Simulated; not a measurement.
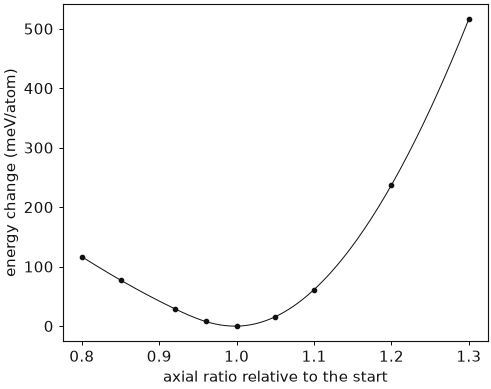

Plotted: energy change against relative axial ratio for Pt, space group P6_3/mmc (No. 194).

The given structure:
```yaml
crystal:
  lattice:
    - [2.76067, 0.00000, 0.00000]
    - [-1.38033, 2.39081, 0.00000]
    - [0.00000, 0.00000, 4.79213]
  atoms:
    - { symbol: Pt, position: [0.66667, 0.33333, 0.75000] }
    - { symbol: Pt, position: [0.33333, 0.66667, 0.25000] }
```

Method: deformation of a crystal at fixed volume, lengths along the axis scaled against those across it, fractional coordinates fixed, by plane-wave density functional theory with PAW datasets, free energies less that of the undisturbed cell, pressure positive in compression; scalar-relativistic. Level: PBEsol, no spin polarisation.

- wave cutoff: 420 eV
- k mesh: 24×24×12
- occupations: Gaussian
- smearing width: 0.15 eV
- k shift: (0, 0, 0) (mesh steps)
- start: as given
- path: axial
- axis direction: (0, 0, 1) (Cartesian unit vector)

From this curve and the settings, what does the calculation give for the pressure at the same points?

The pressure goes from −4.8 GPa at relative axial ratio 0.80 to 21.8 GPa at 1.30, not monotonically, with a low of −11.2 GPa at 0.96, and changes sign near 1.15.

| axial ratio relative to the start | pressure (GPa) |
| --- | --- |
| 0.80 | −4.8 |
| 0.85 | −8.0 |
| 0.92 | −10.7 |
| 0.96 | −11.2 |
| 1.00 | −10.8 |
| 1.05 | −8.8 |
| 1.10 | −5.3 |
| 1.20 | 5.9 |
| 1.30 | 21.8 |

Keep in mind: reference crystal is not relaxed; the atomic fractions, and in a volume scan the shape, are frozen while scaling, which makes layered, chain and framework solids too stiff.

Timing: 9 of the runs behind this (PBEsol single point; inputs of 2 atoms) took 25 to 38 s of wall time each (median 28 s), on one thread of Intel Xeon at 2.5 GHz (Skylake/Cascade Lake). Launch command: `dft run input.yaml --threads 1 --pin off --max-ram 2560MiB --backend cpu --events-out ev --progress --plain --runs-dir out`. The hosts were shared with other jobs. The program was a development build.
